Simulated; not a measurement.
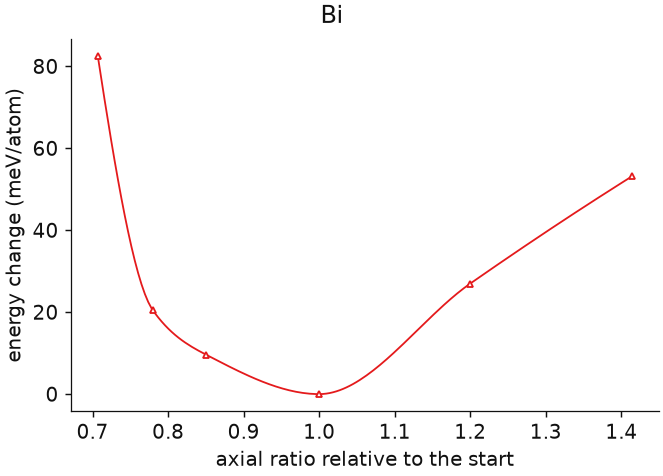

Plotted: energy change against relative axial ratio for Bi, space group Im-3m (No. 229).

Starting cell:
```yaml
crystal:
  lattice:
    - [-1.98143, 1.98143, 1.98143]
    - [1.98143, -1.98143, 1.98143]
    - [1.98143, 1.98143, -1.98143]
  atoms:
    - { symbol: Bi, position: [0.00000, 0.00000, 0.00000] }
```

Calculation: deformation of a crystal at fixed volume, lengths along the axis scaled against those across it, fractional coordinates fixed, by plane-wave density functional theory with PAW datasets, free energies less that of the undisturbed cell, pressure positive in compression; scalar-relativistic. Level: PBEsol, no spin polarisation.

```
       setting                              value
   wave cutoff                             420 eV
        k mesh                           18×18×18
   occupations                           Gaussian
smearing width                            0.15 eV
       k shift             (0, 0, 0) (mesh steps)
         start                           as given
          path                         tetragonal
axis direction  (0, 0, 1) (Cartesian unit vector)
```

From this curve and the settings, what does the calculation give for the pressure at the same points?

The pressure goes from 0.995 GPa at relative axial ratio 0.707 to −1.768 GPa at 1.414, not monotonically, with a low of −1.928 GPa at 1.000, and changes sign near 0.75.

```
axial ratio relative to the start  pressure (GPa)
                            0.707           0.995
                            0.780          -0.701
                            0.850          -1.484
                            1.000          -1.928
                            1.200          -1.734
                            1.414          -1.768
```

Keep in mind: reference crystal is not relaxed.

Cost: 6 of the runs behind this (PBEsol single point) took 4.2 to 12 s of wall time each (median 9.8 s), on one thread (processor not recorded). The program was a development build.
